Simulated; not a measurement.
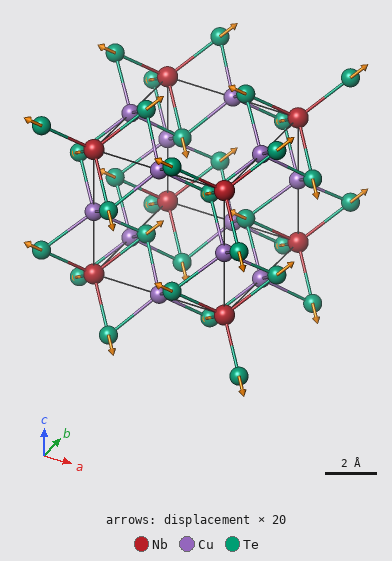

A relaxation of solid NbCu3Te4 (built on the database type). The starting structure is drawn; orange arrows show the displacements (the part carried along by the change of the cell is left out), 20 times their true length.

The picture is a ball-and-stick view of the cell of the calculation, seen from a free direction.

Case: structure listed in a database for this formula (P-43m, No. 215).

The calculation used DFT PBEsol, scalar-relativistic, plane waves, PAW.

Input file:
```yaml
crystal:
  lattice:
    - [5.97188355, 0.0, 0.0]
    - [0.0, 5.97188355, 0.0]
    - [0.0, 0.0, 5.97188355]
  atoms:
    - { symbol: Nb, position: [0.0, 0.0, 0.0] }
    - { symbol: Cu, position: [0.0, 0.0, 0.5] }
    - { symbol: Cu, position: [0.0, 0.5, 0.0] }
    - { symbol: Cu, position: [0.5, 0.0, 0.0] }
    - { symbol: Te, position: [0.74351228, 0.74351228, 0.25648772] }
    - { symbol: Te, position: [0.74351228, 0.25648772, 0.74351228] }
    - { symbol: Te, position: [0.25648772, 0.74351228, 0.74351228] }
    - { symbol: Te, position: [0.25648772, 0.25648772, 0.25648772] }
basis:
  ecutwfc: 420
kpoints:
  mp_grid: { grid: [6, 6, 6] }
hamiltonian:
  xc: pbesol
scf:
  occupations: { method: gaussian, width: 0.02 }
output:
  forces: true
  stress: true
  eigenvalues: true
relax:
  adjacent_minimum: "off"
  f_tol: 0.01
  max_steps: 80
  cell: { stress_tol: 0.05 }
```

Launched with:
```bash
dft run input.yaml --threads 1 --pin off --max-ram 2560MiB --backend cpu --events-out ev --progress --plain --runs-dir out
```

Q: Atoms of which element are displaced furthest, and by how much?

A: Tellurium: up to 0.046 Å, against 0.000 Å for copper.

Q: What happened in the run?

A: The largest moves relative to the cell, 0.046 Å, are those of Te5, Te6, Te7 and Te8. Te8 goes along [1 1 1]. Cu and Nb stay in place. The volume changes by −5.7 %, with a = b = c 5.972 → 5.856 Å (−1.9 %). Among the contacts that change: Nb1–Cu2 2.986 → 2.928 Å, Cu2–Te5 2.609 → 2.575 Å, Nb1–Te5 2.653 → 2.647 Å. The space group stays P-43m (No. 215). The energy falls by 9.5 meV per atom in 4 accepted moves (5 points after the start). Largest force component: 0.066 eV/Å at the start, under 0.0001 eV/Å at the end. The pressure goes from −2.17 to 0.00 GPa. At 1 point the geometry stayed and the basis and grid were re-selected for the new cell (energy shift of 0.4 meV per atom at most each time).

The PBEsol cell relaxation behind this (8 atoms in its input) needed 4.4 min of wall time on one thread of Arm Neoverse V1, with a peak memory of 0.59 GiB. The host was shared, so the time is rough. The program was a development build.
